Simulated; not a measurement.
Sc: geometry relaxation

Sc (P6₃/mmc, 2 atoms in the cell), computed with DFT, PBE, plane waves, PAW, no spin polarisation.

The structure derives from an entry of the Crystallography Open Database. Some settings of this run were made unusual or wrong on purpose. Figures and captions count atoms from 1; the log counts them from 0 in places.

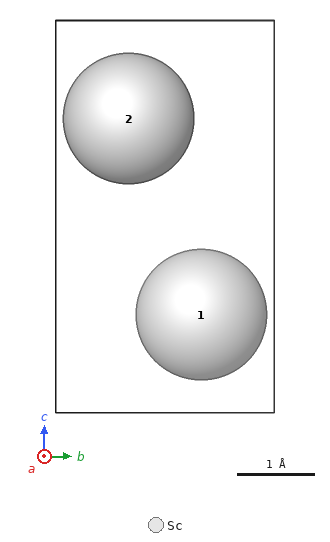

**Figure 1.** The structure as given in the input (spheres-only view of the cell of the calculation, along the a axis; atoms are numbered from 1 in the order of the input).

Outcome

```tsv
quantity	value
outcome	converged
space group (tolerance 0.01 Å)	P6₃/mmc (194)
electrons treated	22
free energy	−4285.3151 eV
Fermi energy	9.075 eV
gap on the k-point mesh	none (metallic)
pressure	20.06 GPa
final volume	47.79 Å³
largest force (length of the vector) at the end	under 0.001 eV/Å
final cell	a = 3.233 Å, b = 3.233 Å, c = 5.279 Å, α = 90.00°, β = 90.00°, γ = 120.00°
hardware	1 thread of Intel Xeon (Granite Rapids), 192 GiB of memory available, shared host
wall time	18 s
peak memory	0.46 GiB
```

What went wrong

The input was spoiled on purpose: a smearing of electronvolts (`scf.occupations`). So wide a smearing fills empty bands and washes out gaps and moments. The program still converged, but the numbers can't be taken as results for the intended system.

The input
```yaml
crystal:
  lattice:
    - [3.2859439061, 0.0, 0.0]
    - [-1.642971953, 2.8457108981, 0.0]
    - [0.0, 0.0, 5.1104964952]
  atoms:
    - { symbol: Sc, position: [0.3333333333, 0.6666666667, 0.25] }
    - { symbol: Sc, position: [0.6666666667, 0.3333333333, 0.75] }
basis:
  ecutwfc: 420
kpoints:
  mp_grid: { grid: [15, 15, 8] }
hamiltonian:
  xc: pbe
scf:
  occupations: { method: gaussian, width: 5.0 }
  max_iter: 100
output:
  forces: true
  eigenvalues: true
  stress: true
relax:
  adjacent_minimum: "off"
  f_tol: 0.01
  max_steps: 30
  cell: { stress_tol: 0.1, fix: [volume] }
```

Command:
```bash
dft run input.yaml --threads 1 --pin off --max-ram 2560MiB --backend cpu --events-out ev --progress --plain --runs-dir out
```

Output
```
The last accepted step is kept in [file] (removed where the run ends without a failure and the disk answers)
band count auto-derived: 29 (N_el = 22.0; filled up to band 11; 15 by the electrons, moments and atoms)
Engine: dft, x86_64-unknown-linux-gnu
Pseudopotentials: kind: paw
Pseudopotential: Sc, paw, valence charge 11, recommended cutoff 420 eV (normal), Sc.paw
Functional definition: PBE
  parameter kappa = 0.804
  parameter beta = 0.06672455060314922
  exchange = pbe_x(kappa = kappa, mu = beta*pi^2/3)
  correlation = pbe_c(beta = beta)
Crystal: 2 atoms, lattice volume = 47.787 Å³
Basis set: ecut = 420 eV, 953 PW (Γ), exchange–correlation on 48×48×72 points (8 copies of the dense FFT grid, shifted against one another)
Bands: 29, of which v1, the nominal top of the filled ones, is band 11 counted from 1 (10 counted from 0)
Symmetry: 24 space group operations
Space group: P63/mmc (ITA 194), of the structure as read, at distance tolerance 3.6e-5 Å
k-points: 135 of 1800
Non-local potential: Sc, projectors of the file, l = 0: 3, l = 1: 2, l = 2: 3, l = 3: 1
PAW form: soft (Blöchl's): semilocal exchange-correlation on the pseudo side does not see the compensation charge
PAW one-centre angular grid: Sc, 590 points (default); XC on 64 Gauss nodes
Initial density: superposition of atomic densities (neutral atoms: chi_scale 0, normalization atom), corrected by the library's trained network
Initial wavefunctions: pseudopotential atomic-orbital guess
Functional: x = pbe(κ = 0.804, μ = 0.2195149727645171), c = pbe(β = 0.06672455060314922)
SCF iter   1: F=—  HF=-4285.856881 eV  |F-HF|=—  |Δ(HF+E_count)|=         —  Δρ=5.18e-2  dr2=1.72e0  ethr=1.77e-3  ⟨swp⟩=4.3  Hψ=14692  notcnv=0
preconditioner: auto → none  [metal: Δε(μ)=0.007 eV  Ē_g=9.355 eV  σ=5.000 eV  W_gap=0.00  n_scr=8 (ndim 8)  ℏωp=13.2 eV  f_vac=0.000  D(μ)=1.80/eV (n_scr^D=22)  sad-step TF]
SCF iter   2: F=—  HF=-4285.532403 eV  |F-HF|=—  |Δ(HF+E_count)|=   3.24e-1  Δρ=3.26e-2  dr2=7.23e-1  ethr=1.77e-3  ⟨swp⟩=1.1  Hψ=5079  notcnv=0
SCF iter   3: F=—  HF=-4285.298750 eV  |F-HF|=—  |Δ(HF+E_count)|=   2.34e-1  Δρ=3.06e-3  dr2=6.37e-3  ethr=1.77e-3  ⟨swp⟩=2.7  Hψ=6520  notcnv=0
SCF iter   4: F=—  HF=-4285.297646 eV  |F-HF|=—  |Δ(HF+E_count)|=   1.10e-3  Δρ=2.59e-4  dr2=1.61e-5  ethr=2.90e-5  ⟨swp⟩=2.3  Hψ=6191  notcnv=0
SCF iter   5: F=—  HF=-4285.297641 eV  |F-HF|=—  |Δ(HF+E_count)|=   5.44e-6  Δρ=2.66e-5  dr2=2.25e-7  ethr=7.30e-8  ⟨swp⟩=2.1  Hψ=6734  notcnv=0
SCF iter   6: F=-4285.297641 eV  HF=-4285.297641 eV  |F-HF|=6.19e-10  |Δ(HF+E_count)|=   4.16e-9  Δρ=2.84e-6  dr2=1.94e-9  ethr=4.55e-10  ⟨swp⟩=5.4  Hψ=14674  notcnv=0
SCF 1 converged in 6 iterations: F = -4285.297641 eV  dr2 = 1.94e-9
  greatest PAW one-centre occupation: 0.997 electrons in one spin orbital (limit 2), on the Sc atom at site 1 (counted from 0), in its partial waves of l = 0
relax step   1: F+E_penalty+E_count = -4285.29764063 eV  Δ(F+E_penalty+E_count) = +0.000e0 eV  max|allowed force component| = 1.879e-18 eV/Å  Δτ_max = 0.0000 Å  P = +20.136 GPa  Ω = 47.787 Å³  fix = [volume]  reactions: volume +20.136 GPa  (6 SCF iters, dr2 threshold 1.00e-7 eV, accepted)
Basis set: ecut = 420 eV, 941 PW (Γ), exchange–correlation on 48×48×72 points (8 copies of the dense FFT grid, shifted against one another)
Initial density: handed on by an earlier stage of this run
Initial wavefunctions: those handed on with the density
iter 1 solved again at ethr=3.61e-6 eV; its pass at ethr=3.10e-3 eV (dr2=7.94e-4 eV) is discarded
SCF iter   1: F=—  HF=-4285.314742 eV  |F-HF|=—  |Δ(HF+E_count)|=         —  Δρ=1.26e-3  dr2=8.38e-4  ethr=3.61e-6  ⟨swp⟩=2.5  Hψ=19492  notcnv=0
preconditioner: auto → Kerker (q_TF=auto, 2.397 Å⁻¹)  [metal: Δε(μ)=0.003 eV  Ē_g=9.632 eV  σ=5.000 eV  W_gap=0.00  n_scr=10 (ndim 8)  ℏωp=13.2 eV  f_vac=0.000  D(μ)=1.72/eV (n_scr^D=22)]
SCF iter   2: F=—  HF=-4285.314617 eV  |F-HF|=—  |Δ(HF+E_count)|=   1.24e-4  Δρ=7.88e-4  dr2=3.57e-4  ethr=3.61e-6  ⟨swp⟩=1.0  Hψ=3915  notcnv=0
SCF iter   3: F=—  HF=-4285.314526 eV  |F-HF|=—  |Δ(HF+E_count)|=   9.10e-5  Δρ=1.14e-4  dr2=5.96e-6  ethr=1.62e-6  ⟨swp⟩=1.4  Hψ=4217  notcnv=0
SCF iter   4: F=—  HF=-4285.314485 eV  |F-HF|=—  |Δ(HF+E_count)|=   4.07e-5  Δρ=2.68e-5  dr2=2.62e-7  ethr=2.71e-8  ⟨swp⟩=1.8  Hψ=4893  notcnv=0
iter 5 did not close the SCF: its close was put off for the readings that it lacked (scf_convergence_deferred on its scf_iter line)
SCF iter   5: F=-4285.314486 eV  HF=-4285.314486 eV  |F-HF|=2.58e-9  |Δ(HF+E_count)|=   1.83e-7  Δρ=3.45e-6  dr2=3.66e-9  ethr=1.19e-9  ⟨swp⟩=2.4  Hψ=5984  notcnv=0
SCF iter   6: F=-4285.314486 eV  HF=-4285.314486 eV  |F-HF|=6.28e-11  |Δ(HF+E_count)|=   2.91e-9  Δρ=6.51e-7  dr2=1.79e-10  ethr=1.66e-11  ⟨swp⟩=1.0  Hψ=11297  notcnv=0
SCF 2 converged in 6 iterations: F = -4285.314486 eV  dr2 = 1.79e-10
relax step   2: F+E_penalty+E_count = -4285.31448560 eV  Δ(F+E_penalty+E_count) = -1.684e-2 eV  max|allowed force component| = 2.313e-18 eV/Å  Δτ_max = 0.0000 Å  P = +20.068 GPa  Ω = 47.787 Å³  energy of the carried Pulay correction = +4.914e-7 eV  fix = [volume]  reactions: volume +20.068 GPa  (6 SCF iters, dr2 threshold 2.00e-7 eV, accepted)
iter 1 solved again at ethr=2.40e-7 eV; its pass at ethr=3.10e-3 eV (dr2=5.27e-5 eV) is discarded
SCF iter   1: F=—  HF=-4285.315133 eV  |F-HF|=—  |Δ(HF+E_count)|=         —  Δρ=3.07e-4  dr2=5.08e-5  ethr=2.40e-7  ⟨swp⟩=2.6  Hψ=19482  notcnv=0
preconditioner: auto → Kerker (q_TF=auto, 2.397 Å⁻¹)  [metal: Δε(μ)=0.034 eV  Ē_g=9.640 eV  σ=5.000 eV  W_gap=0.00  n_scr=10 (ndim 8)  ℏωp=13.2 eV  f_vac=0.000  D(μ)=1.72/eV (n_scr^D=22)]
SCF iter   2: F=—  HF=-4285.315094 eV  |F-HF|=—  |Δ(HF+E_count)|=   3.93e-5  Δρ=1.92e-4  dr2=2.18e-5  ethr=2.31e-7  ⟨swp⟩=1.0  Hψ=3915  notcnv=0
SCF iter   3: F=—  HF=-4285.315088 eV  |F-HF|=—  |Δ(HF+E_count)|=   5.70e-6  Δρ=2.82e-5  dr2=3.58e-7  ethr=9.89e-8  ⟨swp⟩=1.4  Hψ=4238  notcnv=0
iter 4 did not close the SCF: its close was put off for the readings that it lacked (scf_convergence_deferred on its scf_iter line)
SCF iter   4: F=-4285.315088 eV  HF=-4285.315088 eV  |F-HF|=9.10e-9  |Δ(HF+E_count)|=   2.27e-8  Δρ=6.29e-6  dr2=1.26e-8  ethr=1.63e-9  ⟨swp⟩=1.3  Hψ=4245  notcnv=0
iter 5 did not close the SCF: its close was put off for the readings that it lacked (scf_convergence_deferred on its scf_iter line)
SCF iter   5: F=-4285.315088 eV  HF=-4285.315088 eV  |F-HF|=1.60e-10  |Δ(HF+E_count)|=   1.04e-8  Δρ=7.46e-7  dr2=1.59e-10  ethr=5.71e-11  ⟨swp⟩=2.8  Hψ=6275  notcnv=0
SCF iter   6: F=-4285.315088 eV  HF=-4285.315088 eV  |F-HF|=1.82e-12  |Δ(HF+E_count)|=  1.71e-10  Δρ=1.47e-7  dr2=9.09e-12  ethr=1.00e-12  ⟨swp⟩=1.0  Hψ=9942  notcnv=0
SCF 3 converged in 6 iterations: F = -4285.315088 eV  dr2 = 9.09e-12
relax step   3: F+E_penalty+E_count = -4285.31508841 eV  Δ(F+E_penalty+E_count) = -6.028e-4 eV  max|allowed force component| = 4.048e-18 eV/Å  Δτ_max = 0.0000 Å  P = +20.067 GPa  Ω = 47.787 Å³  energy of the carried Pulay correction = +6.076e-7 eV  fix = [volume]  reactions: volume +20.067 GPa  (6 SCF iters, dr2 threshold 2.00e-7 eV, accepted)
Initial wavefunctions: pseudopotential atomic-orbital guess (no wavefunctions were taken with the density)
iter 1 solved again at ethr=6.82e-9 eV; its pass at ethr=3.10e-3 eV (dr2=1.50e-6 eV) is discarded
SCF iter   1: F=—  HF=-4285.315115 eV  |F-HF|=—  |Δ(HF+E_count)|=         —  Δρ=4.43e-5  dr2=1.15e-7  ethr=6.82e-9  ⟨swp⟩=3.9  Hψ=25457  notcnv=0
preconditioner: auto → Kerker (q_TF=auto, 2.397 Å⁻¹)  [metal: Δε(μ)=0.035 eV  Ē_g=9.640 eV  σ=5.000 eV  W_gap=0.00  n_scr=10 (ndim 8)  ℏωp=13.2 eV  f_vac=0.000  D(μ)=1.72/eV (n_scr^D=22)]
SCF iter   2: F=—  HF=-4285.315084 eV  |F-HF|=—  |Δ(HF+E_count)|=   3.11e-5  Δρ=2.26e-5  dr2=2.84e-8  ethr=5.24e-10  ⟨swp⟩=1.4  Hψ=4357  notcnv=0
SCF iter   3: F=—  HF=-4285.315084 eV  |F-HF|=—  |Δ(HF+E_count)|=   7.47e-8  Δρ=1.63e-6  dr2=2.36e-10  ethr=1.29e-10  ⟨swp⟩=2.6  Hψ=6022  notcnv=0
iter 4 did not close the SCF: its close was put off for the readings that it lacked (scf_convergence_deferred on its scf_iter line)
SCF iter   4: F=-4285.315084 eV  HF=-4285.315084 eV  |F-HF|=4.55e-12  |Δ(HF+E_count)|=  4.31e-10  Δρ=1.57e-7  dr2=7.88e-12  ethr=1.07e-12  ⟨swp⟩=3.0  Hψ=7470  notcnv=0
iter 5 did not close the SCF: its close was put off for the readings that it lacked (scf_convergence_deferred on its scf_iter line)
SCF iter   5: F=-4285.315084 eV  HF=-4285.315084 eV  |F-HF|=1.82e-12  |Δ(HF+E_count)|=  3.64e-12  Δρ=4.09e-8  dr2=6.39e-13  ethr=1.00e-12  ⟨swp⟩=1.0  Hψ=3915  notcnv=0
iter 6 did not close the SCF: its close was put off for the readings that it lacked (scf_convergence_deferred on its scf_iter line)
SCF iter   6: F=-4285.315084 eV  HF=-4285.315084 eV  |F-HF|=1.82e-12  |Δ(HF+E_count)|=  9.09e-13  Δρ=8.45e-9  dr2=2.25e-14  ethr=1.00e-12  ⟨swp⟩=1.0  Hψ=3915  notcnv=0
iter 7 did not close the SCF: its close was put off for the readings that it lacked (scf_convergence_deferred on its scf_iter line)
SCF iter   7: F=-4285.315084 eV  HF=-4285.315084 eV  |F-HF|=9.09e-13  |Δ(HF+E_count)|=    0.00e0  Δρ=1.66e-9  dr2=1.65e-15  ethr=1.00e-12  ⟨swp⟩=1.0  Hψ=3915  notcnv=0
SCF iter   8: F=-4285.315084 eV  HF=-4285.315084 eV  |F-HF|=0.00e0  |Δ(HF+E_count)|=  9.09e-13  Δρ=2.87e-10  dr2=1.61e-17  ethr=1.00e-12  ⟨swp⟩=1.0  Hψ=8370  notcnv=0
SCF 4 converged in 8 iterations: F = -4285.315084 eV  dr2 = 1.61e-17
relax step   4: F+E_penalty+E_count = -4285.31508443 eV  Δ(F+E_penalty+E_count) = +3.985e-6 eV  max|allowed force component| = 4.048e-18 eV/Å  Δτ_max = 0.0000 Å  P = +20.065 GPa  Ω = 47.787 Å³  fix = [volume]  reactions: volume +20.065 GPa  stress off target by 1.78e-2 GPa on what of the cell is left free  SCF on the basis re-selected at this cell (its energy is not comparable with the rows above)  (8 SCF iters)
```

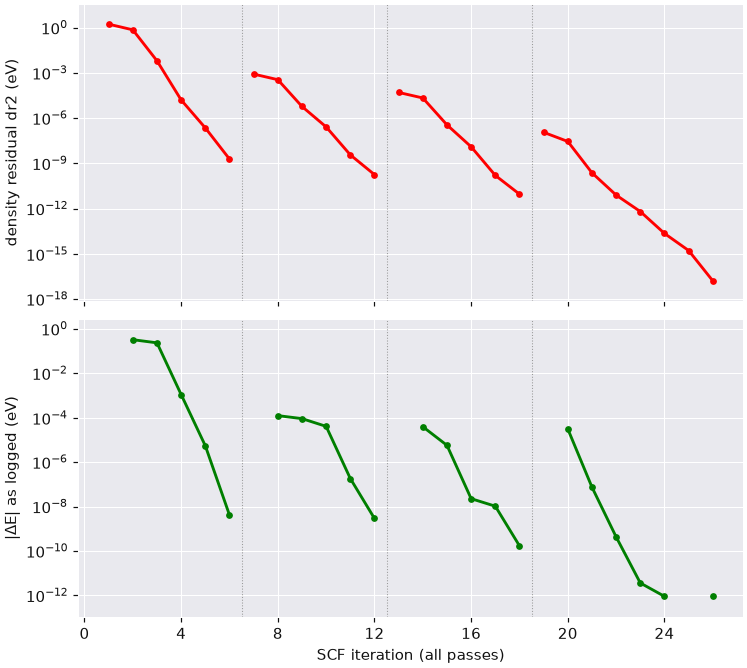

**Figure 2.** Convergence of the self-consistent field: density residual dr2 and size of the energy change against the SCF iteration. The dotted lines part the SCF passes of the relaxation: geometry steps, rejected trials and re-solves on a re-selected basis. The passes take 6, 6, 6 and 8 iterations.

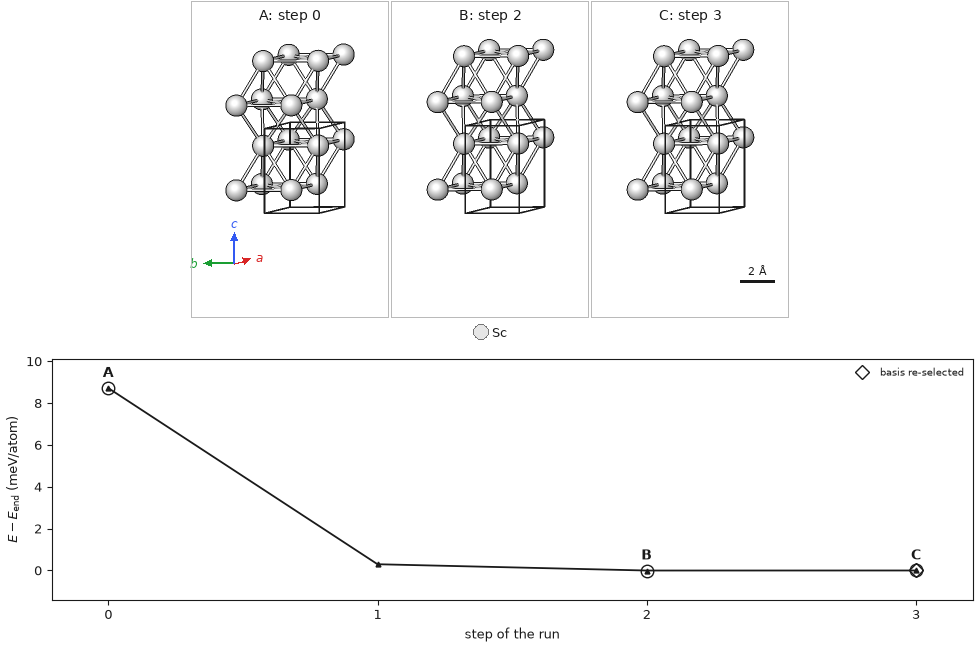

**Figure 3.** Frames of the relaxation (ball-and-stick view of the cell of the calculation, repeated 2 × 2 × 2, seen at an oblique angle) above the curves, on which the letters mark them (the first geometry is step 0 here and step 1 in the log).

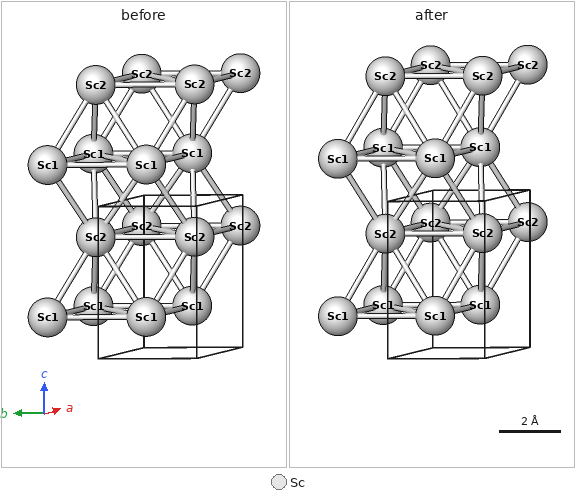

**Figure 4.** Before (left) and after (right) the relaxation, at one scale (ball-and-stick view of the cell of the calculation, repeated 2 × 2 × 2, seen at an oblique angle). No atom moves by more than 0.005 Å relative to the cell. The drawn cell changes at constant volume: a = b 3.286 → 3.233 Å (−1.6 %), c 5.110 → 5.279 Å (+3.3 %). Among the contacts that change: Sc1–Sc1 3.286 → 3.233 Å, Sc1–Sc2 3.183 → 3.233 Å. The space group stays P6_3/mmc (No. 194). After 2 geometry steps the energy has fallen by 8.7 meV per atom. All forces vanish by symmetry, so only the cell relaxes. The pressure goes from 20.14 to 20.06 GPa. A last SCF at the same geometry on a re-selected plane-wave basis shifts the energy by +0.0 meV per atom. (Atoms are counted from 1 in the order of the input.)

```
basis re-selected at this cell: Δ(F+E_penalty+E_count) = +3.985e-6 eV, ΔP = -0.002 GPa vs the last step (what re-selecting the basis moved, of the pressure what is left beyond the Pulay correction that the steps carried, after the strain that the cell walked since its last selection, with what the two solves' SCF thresholds leave and, on support functions, any second-order correction that the steps lacked; it is no measure of the basis error at this ecutwfc). This SCF's stress stands 1.78e-2 GPa from its target on what of the cell is left free (relax.cell.stress_tol is 1.00e-1 GPa) and its largest allowed force component is 4.05e-18 eV/Å (relax.f_tol is 1.00e-2 eV/Å): within both
SCF converged after 8 iterations
Free energy (F): -4285.315084 eV
Harris-Foulkes:  -4285.315084 eV  (|F-HF|=0.00e0)
Internal energy: -4263.753575 eV  (E = F + TS)
E sigma→0 (E₀):  -4274.534330 eV
Entropy (-TS):   -21.561509 eV (-10780.755 meV/atom)
Fermi energy:    9.074603 eV
--- Per-component energies (eV) ---
  E_band       = -295.215420
  E_kinetic    = 535.272026
  E_local      = -1701.450111  (includes V_loc(G=0)·N_el)
  E_nonlocal   = 179.414411
  E_hartree    = 594.942535
  E_xc         = -208.394780
  E_vxc        = -257.993261  (∫ρ·V_xc dr)
  E_paw        = -1916.382206  (= ΣΔE_a)
  E_vpaw       = -240.343577  (= ΣTr[D̂ρ^β])
  E_aug_tail   = 0.000021  (compensation charges beyond the density's cutoff)
  E_ewald      = -1747.155472
  E_smearing   = -21.561509  (= −TS)
  E_closure    = 0.000000  (closes the sum)
  Σ components = -4285.315084   (vs F -4285.315084, Δ=0.00e0)
--- Forces (eV/Å), atoms counted from 1 ---
  atom   1  Sc     0.00000000    -0.00000000    -0.00000000
  atom   2  Sc    -0.00000000     0.00000000     0.00000000
  max |Σ_I F_I| component: 5.78e-19 eV/Å
--- Stress (GPa, compression-positive) ---
       20.073878       0.000000      -0.000000
        0.000000      20.073878      -0.000000
       -0.000000      -0.000000      20.047109
  P = ⅓ Tr σ = 20.0650 GPa (200.650 kbar)
--- Band table (eV; the first three rows and the last of 135) ---
  k-point 0: bands = ["-38.2043", "-38.1291", "-17.1891", "-16.7589", "-16.7589", "-16.6956", "-16.6956", "-16.6954", "4.5293", "8.2236", "10.0725", "12.1152", "12.1354", "12.1354", "12.6028", "12.6028", "13.1536", "13.1536", "14.4911", "14.4911", "17.5214", "21.8906", "23.6336", "24.0811", "25.8533", "25.8533", "27.2676", "27.2676", "27.4786"]
  k-point 1: bands = ["-38.2015", "-38.1320", "-17.1710", "-16.7565", "-16.7565", "-16.7150", "-16.6981", "-16.6981", "4.6326", "8.0015", "10.1625", "12.0336", "12.1005", "12.1005", "12.5438", "12.5438", "13.2647", "13.2647", "14.4974", "14.4974", "17.8221", "21.7083", "23.7806", "23.8208", "25.6983", "25.6983", "27.1249", "27.1249", "27.7504"]
  k-point 2: bands = ["-38.1934", "-38.1402", "-17.1193", "-16.7703", "-16.7497", "-16.7497", "-16.7050", "-16.7050", "4.9357", "7.4469", "10.3919", "11.8038", "12.0480", "12.0480", "12.4003", "12.4003", "13.5337", "13.5337", "14.4800", "14.4800", "18.6355", "21.4342", "23.1768", "23.8282", "25.4982", "25.4982", "26.7363", "26.7363", "28.2924"]
  k-point 134: bands = ["-38.1107", "-38.1107", "-17.0851", "-17.0851", "-16.9869", "-16.9869", "-16.7819", "-16.7819", "9.5843", "9.5843", "10.0298", "10.0298", "10.3611", "10.3611", "12.8833", "12.8833", "14.5106", "14.5106", "16.5762", "16.5762", "17.9574", "17.9574", "18.1759", "18.1759", "24.2877", "24.2877", "24.6956", "24.6956", "27.2348"]
--- Relaxed structure (3 steps of the walk, 3 accepted, 1 SCFs on fresh bases) ---
  F+E_penalty+E_count = -4285.31508443 eV   max|allowed force component| = 4.048e-18 eV/Å   (the final SCF, on the basis selected at the relaxed cell)
  cell:  # Å, volume = 47.7875 Å³
    - [3.2330332508926247, -2.8402660106246578e-11, -5.813103255716527e-35]
    - [-1.616516625421715, 2.799888926567003, 3.5358385145974124e-35]
    - [-9.040885865202339e-35, 1.1301107331502924e-35, 5.279138342624454]
  atoms:
    - { symbol: Sc, position: [0.33333333333333326, 0.6666666666666666, 0.24999999999999997] }
    - { symbol: Sc, position: [0.6666666666666666, 0.3333333333333333, 0.75] }
```

Trajectory as extended XYZ (Å, eV, eV/Å), 4 frames, from step=1 to step=4
```
2
Lattice="3.2859 0.0000 0.0000 -1.6430 2.8457 0.0000 0.0000 0.0000 5.1105" Properties=species:S:1:pos:R:3:forces:R:3 step=1 energy=-4285.29764 pressure_GPa=20.14
Sc    0.0000    1.8971    1.2776    0.0000   0.0000   0.0000
Sc    1.6430    0.9486    3.8329    0.0000   0.0000   0.0000
2
Lattice="3.2429 0.0000 0.0000 -1.6215 2.8085 0.0000 0.0000 0.0000 5.2469" Properties=species:S:1:pos:R:3:forces:R:3 step=2 energy=-4285.31449 pressure_GPa=20.07
Sc    0.0000    1.8723    1.3117    0.0000   0.0000   0.0000
Sc    1.6215    0.9362    3.9352    0.0000   0.0000   0.0000
2
Lattice="3.2330 0.0000 0.0000 -1.6165 2.7999 0.0000 0.0000 0.0000 5.2791" Properties=species:S:1:pos:R:3:forces:R:3 step=3 energy=-4285.31509 pressure_GPa=20.07
Sc    0.0000    1.8666    1.3198    0.0000   0.0000   0.0000
Sc    1.6165    0.9333    3.9594    0.0000   0.0000   0.0000
2
Lattice="3.2330 0.0000 0.0000 -1.6165 2.7999 0.0000 0.0000 0.0000 5.2791" Properties=species:S:1:pos:R:3:forces:R:3 step=4 energy=-4285.31508 pressure_GPa=20.06
Sc    0.0000    1.8666    1.3198    0.0000   0.0000   0.0000
Sc    1.6165    0.9333    3.9594    0.0000   0.0000   0.0000
```
